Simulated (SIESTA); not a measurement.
## A series of single points on GaSb

System: GaSb (F-43m, 2 atoms in the cell).
Method: Kohn-Sham DFT of a periodic cell, PBEsol, PseudoDojo 0.4 standard, converted to PSML, no spin polarisation (SIESTA 5.4.2).

The 7 runs differ only in the geometry, by an even scaling of the cell at fixed fractional positions. The structure derives from an entry of the Crystallography Open Database.

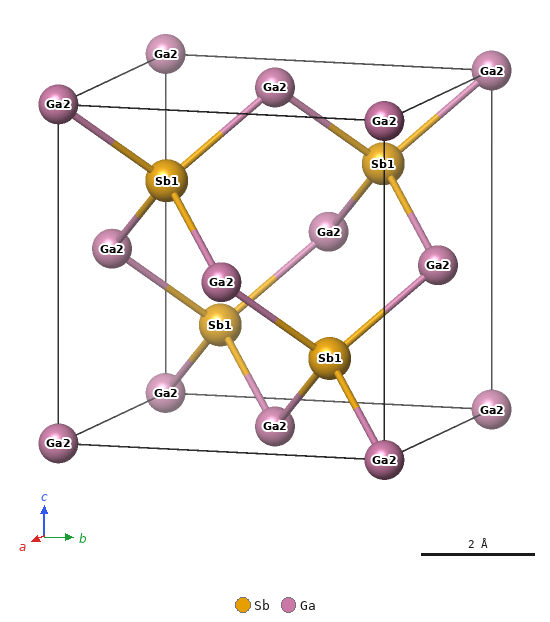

Figure 1. The structure of run 4 (ball-and-stick view of the cell 4 times as large as that of the calculation, set on its symmetry axes, seen slightly off an axis; atoms are numbered from 1 in the order of the input). An atom can appear more than once, as a periodic image.

## Input of run 4
```
SystemName                      GaSb
SystemLabel                     GaSb
NumberOfSpecies                 2
NumberOfAtoms                   2
%block ChemicalSpeciesLabel
  1  51 Sb
  2  31 Ga
%endblock ChemicalSpeciesLabel

LatticeConstant                 1.0 Ang
%block LatticeVectors
     0.0000000000     3.0590000000     3.0590000000
     3.0590000000     0.0000000000     3.0590000000
     3.0590000000     3.0590000000     0.0000000000
%endblock LatticeVectors
AtomicCoordinatesFormat         Fractional
%block AtomicCoordinatesAndAtomicSpecies
     0.7500000000     0.7500000000     0.7500000000  1  Sb
     0.0000000000     0.0000000000     0.0000000000  2  Ga
%endblock AtomicCoordinatesAndAtomicSpecies

%block kgrid.MonkhorstPack
    8   0   0  0.0
    0   8   0  0.0
    0   0   8  0.0
%endblock kgrid.MonkhorstPack
XC.Functional                   GGA
XC.Authors                      PBEsol
PAO.BasisSize                   DZP
PAO.EnergyShift                 0.003 Ry
Mesh.Cutoff                     800 Ry
OccupationFunction              FD
ElectronicTemperature           0.05 eV
MaxSCFIterations                120
SCF.MustConverge                false
SCF.Mixer.Method                Pulay
SCF.Mixer.Weight                0.25
SCF.Mixer.History               8
SCF.DM.Tolerance                5.0e-05
SCF.H.Tolerance                 1.0e-03 eV
WriteForces                     true
Charge.Mulliken                 end
%block PAO.Basis
  Sb 4
  n=5 0 2
    5.972 0.000
  n=5 1 2
    7.842 0.000
  n=4 2 2
    3.490 0.000
  n=5 2 1
    7.842
  Ga 4
  n=4 0 2
    6.562 0.000
  n=4 1 2
    9.354 0.000
  n=3 2 2
    3.582 0.000
  n=4 2 1
    9.354
%endblock PAO.Basis
```

Command:
```bash
siesta < GaSb.fdf > GaSb.out 2>&1
```

Run 5 differs from it as follows:
```diff
-     0.0000000000     3.0590000000     3.0590000000
-     3.0590000000     0.0000000000     3.0590000000
-     3.0590000000     3.0590000000     0.0000000000
+     0.0000000000     3.0792588685     3.0792588685
+     3.0792588685     0.0000000000     3.0792588685
+     3.0792588685     3.0792588685     0.0000000000
```

## Results, with one run withheld

| run | volume per atom (Å³) | free energy per atom, from the lowest run given (meV) | pressure (GPa) | gap on the mesh (eV) |
| --- | --- | --- | --- | --- |
| 1 | 26.907 | 18.16 | 3.71 | 0.52 |
| 2 | 27.480 | 7.50 | 2.29 | 0.40 |
| 3 | 28.052 | 1.56 | 1.06 | 0.24 |
| 4 | 28.625 | 0.00 | 0.05 | 0.08 |
| 5 | 29.197 | ? | ? | ? |
| 6 | 29.770 | 6.20 | −1.75 | 0.00 |
| 7 | 30.342 | 13.90 | −2.52 | 0.00 |

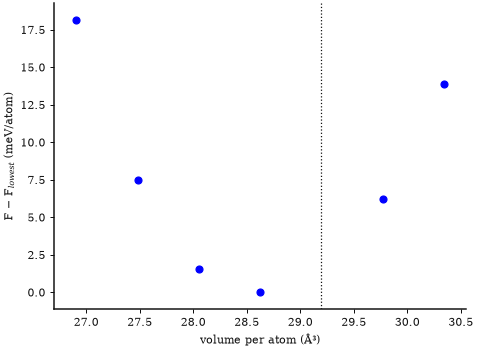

Figure 2. Free energy per atom of the runs given; the dotted line marks run 5.

Fit the runs given and predict run 5.

A cubic polynomial in V^(−2/3) (the Birch–Murnaghan form), fitted to the 6 runs given, misses them by at most 0.19 meV per atom. With x = V^(−2/3) − 0.10721 Å⁻², it reads F = −0.087342 + 587.65 x + 8.8101e+05 x² + 7.6407e+06 x³ (meV per atom). At run 5 it gives 1.53 meV per atom, and the run itself gives 1.48. The slope of the fit gives a pressure −dF/dV of −0.93 GPa there, and the run prints −0.88 GPa. The two needn't agree exactly: the fit is approximate, and the printed stress carries an error of its own. The fit has its minimum at 28.621 Å³ per atom, where V d²F/dV² gives 49.6 GPa: the bulk modulus at this level, since symmetry fixes the shape and the positions. The gap on the mesh lies between 0.00 eV (run 5) and 0.52 eV (run 1); run 5 has 0.00 eV. These are gaps of this functional on this mesh, which can miss the band edges; they aren't the measured gap.

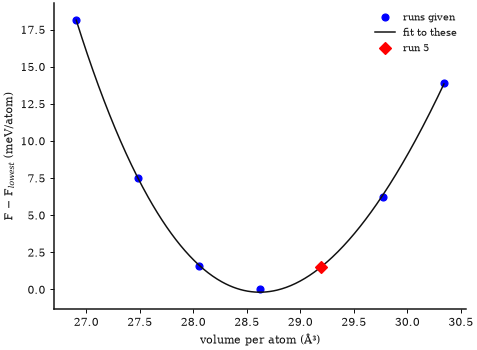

Figure 3. The fit and the withheld run.

## Some lines of the output (run 5)
```
[...]
outcell: Cell volume (Ang**3)        :     58.3941
stepf: Fermi-Dirac step function
siesta: Etot    =     -4547.415790
siesta: FreeEng =     -4547.416206
        iscf     Eharris(eV)        E_KS(eV)     FreeEng(eV)     dDmax    Ef(eV) dHmax(eV)
siesta: E_KS(eV) =            -4547.5138
siesta: E_KS - E_eggbox =     -4547.5138
siesta: Etot    =     -4547.513764
siesta: FreeEng =     -4547.514278
siesta:         Fermi =      -4.533372
siesta: Cell volume =         58.394050 Ang**3
    Orbital volume contribution        =           2.919642 eV
```

Notes: Points of doubt noted for this run: mulliken charges mean little with such far-reaching orbitals. With a small basis of atomic orbitals these values can differ much from converged plane-wave results.

Cost: 7 timed runs behind this (PBEsol single point; inputs of 2 atoms) took 65 to 73 s of wall time each (median 69 s), on one thread of Arm Neoverse V1. The hosts were shared with other jobs.
